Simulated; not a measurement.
Consider CaMg2.

Space group R-3m. The cell comes from a database of computed structures, not from a measurement.

```cif
data_structure
_symmetry_space_group_name_H-M 'P 1'
_symmetry_Int_Tables_number 1
_cell_length_a 8.7816
_cell_length_b 8.7816
_cell_length_c 8.7816
_cell_angle_alpha 89.957
_cell_angle_beta 89.957
_cell_angle_gamma 89.957
_cell_volume 677.20
loop_
_atom_site_label
_atom_site_type_symbol
_atom_site_fract_x
_atom_site_fract_y
_atom_site_fract_z
_atom_site_occupancy
Ca1 Ca 0.24899 0.24966 0.75034 1
Ca2 Ca 0.74899 0.24966 0.25034 1
Ca3 Ca 0.24899 0.74966 0.25034 1
Ca4 Ca 0.74899 0.74966 0.75034 1
Ca5 Ca 0.49966 0.00034 0.00101 1
Ca6 Ca 0.99966 0.00034 0.50101 1
Ca7 Ca 0.49966 0.50034 0.50101 1
Ca8 Ca 0.99966 0.50034 0.00101 1
Mg1 Mg 0.12433 0.37500 0.37567 1
Mg2 Mg 0.62433 0.37500 0.87567 1
Mg3 Mg 0.12433 0.87500 0.87567 1
Mg4 Mg 0.62433 0.87500 0.37567 1
Mg5 Mg 0.37433 0.12500 0.37567 1
Mg6 Mg 0.87433 0.12500 0.87567 1
Mg7 Mg 0.37433 0.62500 0.87567 1
Mg8 Mg 0.87433 0.62500 0.37567 1
Mg9 Mg 0.12433 0.12500 0.12567 1
Mg10 Mg 0.62433 0.12500 0.62567 1
Mg11 Mg 0.12433 0.62500 0.62567 1
Mg12 Mg 0.62433 0.62500 0.12567 1
Mg13 Mg 0.37433 0.37500 0.12567 1
Mg14 Mg 0.87433 0.37500 0.62567 1
Mg15 Mg 0.37433 0.87500 0.62567 1
Mg16 Mg 0.87433 0.87500 0.12567 1
```

Computed with DFT PBEsol, scalar-relativistic, plane waves, PAW.

Question: How does the converged density differ from a superposition of free atoms?

Answer: Mg–Mg (3.10 Å): Δρ is +0.008 e/Å³ at the midpoint.
Over the whole cell, outside the masked cores, the largest gain, 0.017 e/Å³, lies 1.8 Å from a magnesium nucleus, and the largest loss lies at the edge of the masked core of Mg.
In all about 0.12 e an atom is rearranged against the free atoms.

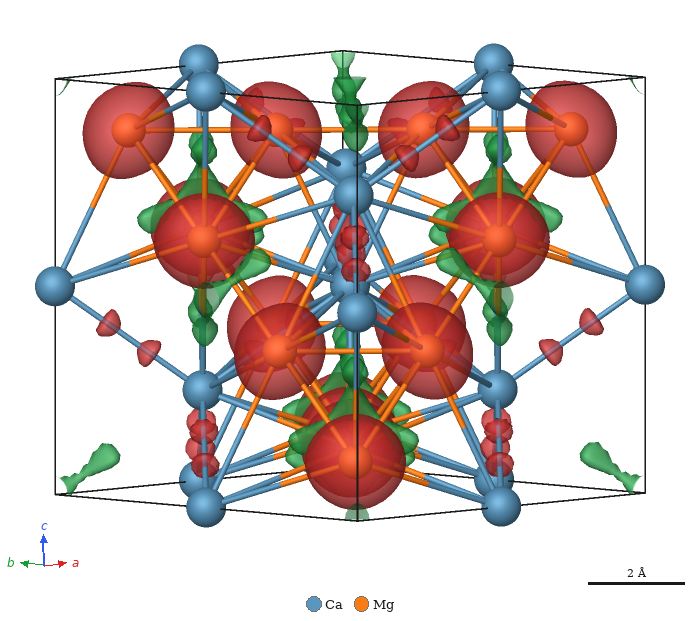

Computed deformation density: green surfaces at +0.015 and red ones at −0.015 e/Å³, in the conventional cell seen at an oblique angle (the regions close to the nuclei are left out).

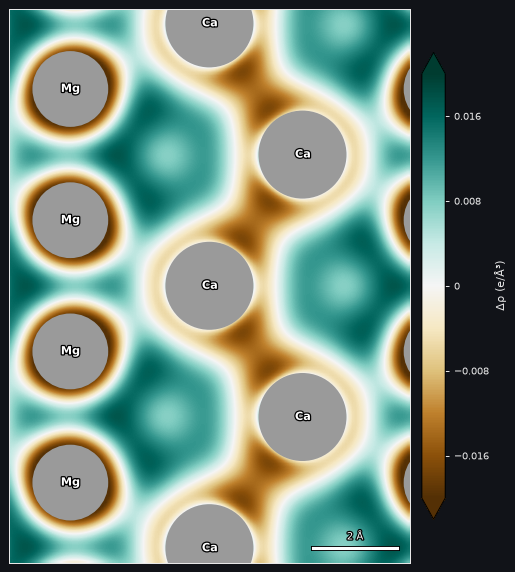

Computed deformation density: a map on the (110) plane of the conventional cell, with grey discs over the atomic cores.

Cores are masked to 1.0 Å (Ca) and 0.9 Å (Mg).

Core electrons are frozen (PAW), so the fields are smoothed inside the atomic spheres.

The run behind this (6 atoms in its input) took 47 s on 2 threads of Arm Neoverse N1, with a peak memory of 0.63 GiB. The command was `dft run input.yaml --threads 2 --pin off --max-ram 4096MiB --backend cpu --events-out ev --progress --plain --runs-dir out`. The host was shared, so the time is rough. The program was a development build.
